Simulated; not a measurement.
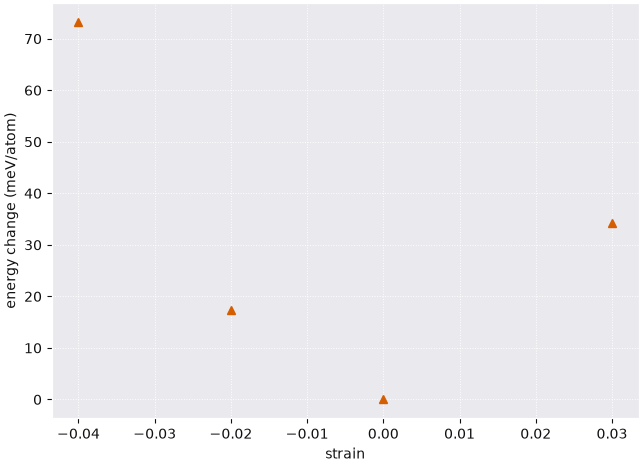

Plotted: energy change against strain.

Computed with an electronic-structure code: homogeneous strain of a crystal along one Voigt pattern with engineering shear, fractional coordinates fixed, by plane-wave density functional theory with PAW datasets, free energies less that of the undisturbed cell, pressure positive in compression; scalar-relativistic. Level: PBEsol, no spin polarisation.

For which of these solids was it computed?
A. Ir, Fm-3m (No. 225), 14.1 Å³/atom, strain pattern [0, 0, 0, 0, 0, 1]
B. Hf₃Si₂, P4/mbm (No. 127), 17.6 Å³/atom, strain pattern [1, 1, 0, 0, 0, 0]
C. WS₂, R3m (No. 160), 17.7 Å³/atom, strain pattern [0, 0, 0, 0, 0, 1]

B, Hf₃Si₂: energy change from 0.00 meV/atom to 73.21 meV/atom. The others give: WS₂, energy change from 0.00 meV/atom to 2.28 meV/atom; Ir, energy change from 0.00 meV/atom to 4.83 meV/atom.

For Ir, limits of the calculation: reference crystal is not relaxed.

For WS₂, limits of the calculation: reference crystal is not relaxed.

Timing: 22 of the runs behind this (PBEsol single point) needed 3.3 s to 2 min of wall time each (median 46 s), on 1 to 2 threads of Arm Neoverse V1 or Arm Neoverse V2. The hosts were shared, and the program was a development build.
